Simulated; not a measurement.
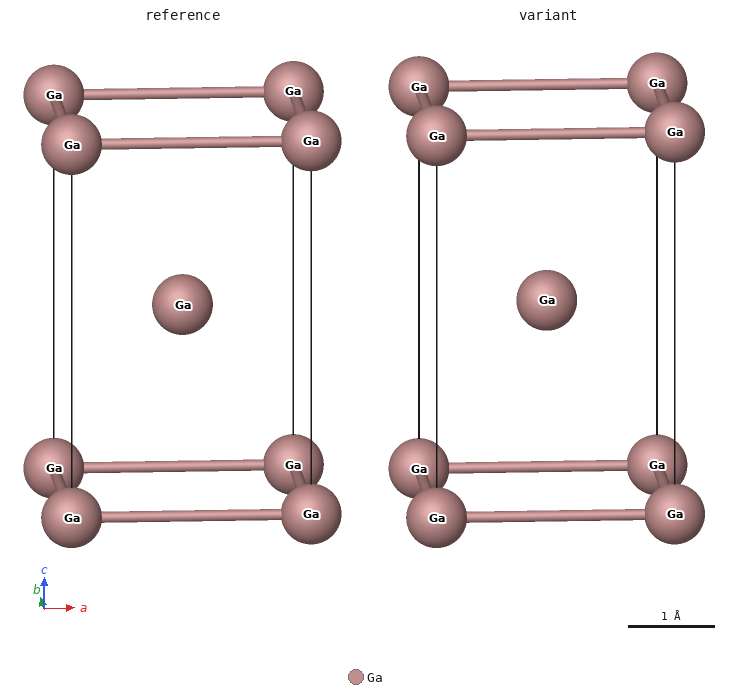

Left: a symmetric starting cell of Ga. Right: the same structure after one change, at the same scale. Style: ball-and-stick. Shown: the conventional cell (2 times the calculation's cell), from a free direction. Lengths and directions refer to the drawn axes.

Level of theory: DFT LDA, scalar-relativistic, plane waves, PAW. Set-up: plane-wave cutoff 420 eV; k-point mesh 20 × 20 × 20; occupations gaussian; smearing width 0.1 eV; no spin polarisation.

What distinguishes the right structure from the left one?

The cell is strained by +2.4 % along c and −0.6 % across it (volume +1.1 %), the atoms keeping their fractional coordinates. No relaxation follows. The starting cell wasn't computed here and needn't be at equilibrium, so the pressure needn't be due to the change alone.

And its effect?

The pressure is −2.1 GPa (not all of it need come from the change, since the unchanged cell can be under pressure at this level too). All forces vanish by symmetry. Some distances before and after: Ga–Ga 2.808 → 2.790 Å. The space group stays I4/mmm (No. 139).

Timing: the LDA single point behind this needed 12 s of wall time on one thread (processor not recorded). Launch command: `dft run input.yaml --threads 1 --pin off --max-ram 1331MiB --backend cpu --events-out ev --progress --plain --runs-dir out`. The program was a development build.
